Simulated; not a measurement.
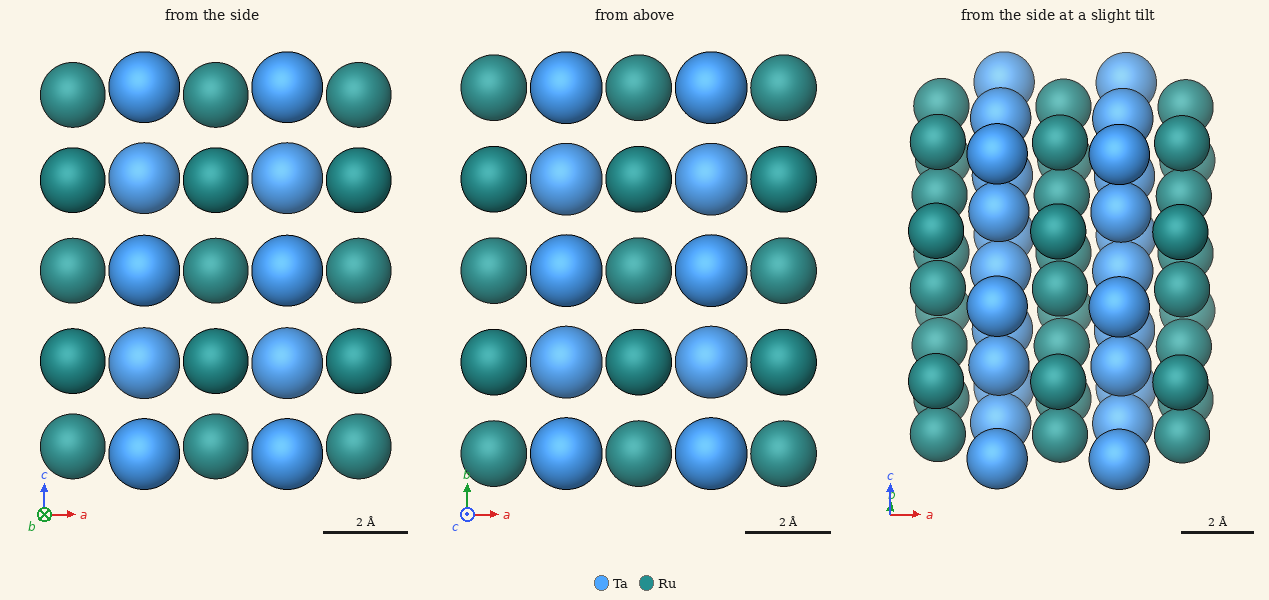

A spheres-only picture of a periodic slab, seen from the side, from above and from the side at a slight tilt. The surface normal points up in side views; the vacuum is left out. 2×2 cells are drawn in the plane, with atoms at the edges repeated.

The cell holds 5 Ta, 5 Ru. The slab was cut from bulk TaRu (P4/mmm).

### With which atoms do the two faces end?

The top face ends in Ru and Ta, the bottom face in Ru and Ta. The two faces are alike.

### Read the thickness off the scale bar.

About 9 Å from the lowest to the highest atom.

### State the number of planes and their content from above.

Five planes: TaRu / TaRu / TaRu / TaRu / TaRu.

### Which lattice plane is parallel to the surface?

(1 1 0).

Results below were computed with DFT PBE, scalar-relativistic, plane waves, PAW; the settings were a kinetic-energy cutoff of 420 eV, Brillouin-zone sampling on a 10×8×1 mesh, Gaussian smearing of 0.1 eV, no spin polarisation.

### State the work functions.

4.55 eV on both faces.

The structure was taken from a structure based on an entry of the Crystallography Open Database, from which, or from its relaxed cell, a slab was cut. The atoms were relaxed in a fixed cell with DFT PBE, scalar-relativistic, plane waves, PAW.

The PBE relaxation behind this (10 atoms in its input) took 95 s on 4 threads of Intel Xeon at 2.6 GHz (Ice Lake), with a peak memory of 1.4 GiB. Command: `dft run input.yaml --threads 4 --pin off --max-ram 9216MiB --backend cpu --events-out ev --progress --plain --runs-dir out`. The host was shared with other jobs. The program was a development build.
